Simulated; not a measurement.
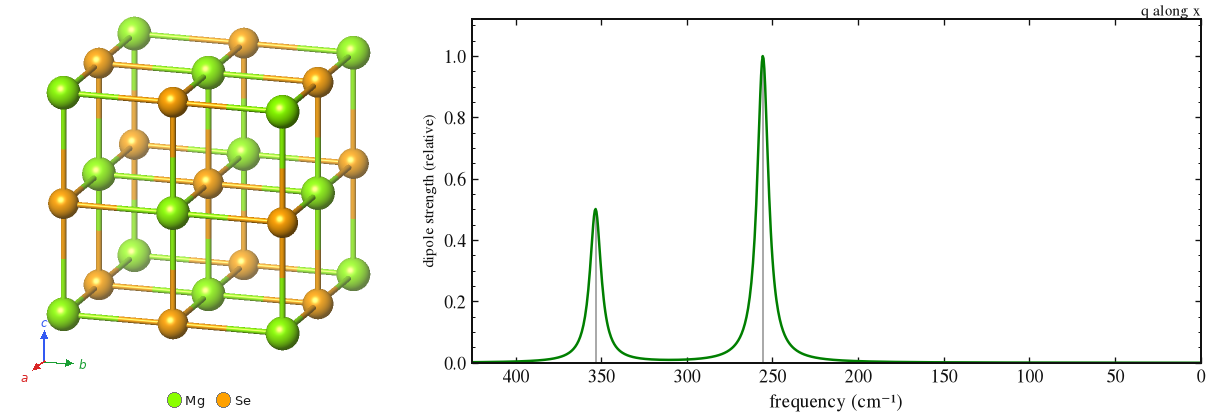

The figure shows the polar optical modes, transverse and longitudinal, approaching the zone centre along x for MgSe, space group Fm-3m (No. 225). Lines are broadened by Lorentzians of 8 cm⁻¹ full width; the spectrum is scaled to its strongest line. The conventional cell is drawn beside the plot.

Starting cell:
```
Mg Se
1.0
     0.00000    2.62296    2.62296
     2.62296    0.00000    2.62296
     2.62296    2.62296    0.00000
Mg Se
1 1
Cartesian
  0.0000 0.0000 0.0000
  2.6230 2.6230 2.6230
```

Calculation: optical phonons of an insulator on the approach to the zone centre along x, y and z with the field of polar modes, imaginary frequencies are negative; plane waves with PAW datasets. Level: PBE, no spin polarisation.

```
    setting     value
wave cutoff    420 eV
     k mesh  10×10×10
occupations     fixed
   pressure    12 GPa
```

Which of the stronger lines are transverse and which longitudinal?

Answer. The transverse (TO, twofold) lines lie at 255.6 and the longitudinal (LO) ones at 353.3 cm⁻¹, the same along x, y and z by the cubic symmetry.

The computed values:

```csv
at,frequency (cm⁻¹),degeneracy,dipole strength ((D/Å)²/amu)
x,255.6,2,13.2
x,353.3,1,6.59
```

Timing: the PBE phonon run behind this took 2.2 min of wall time on one thread of Arm Neoverse N1. Launch command: `dft run input.yaml --threads 1 --pin off --max-ram 1228MiB --backend cpu --events-out ev --progress --plain --runs-dir out`. The host was shared, and the program was a development build.
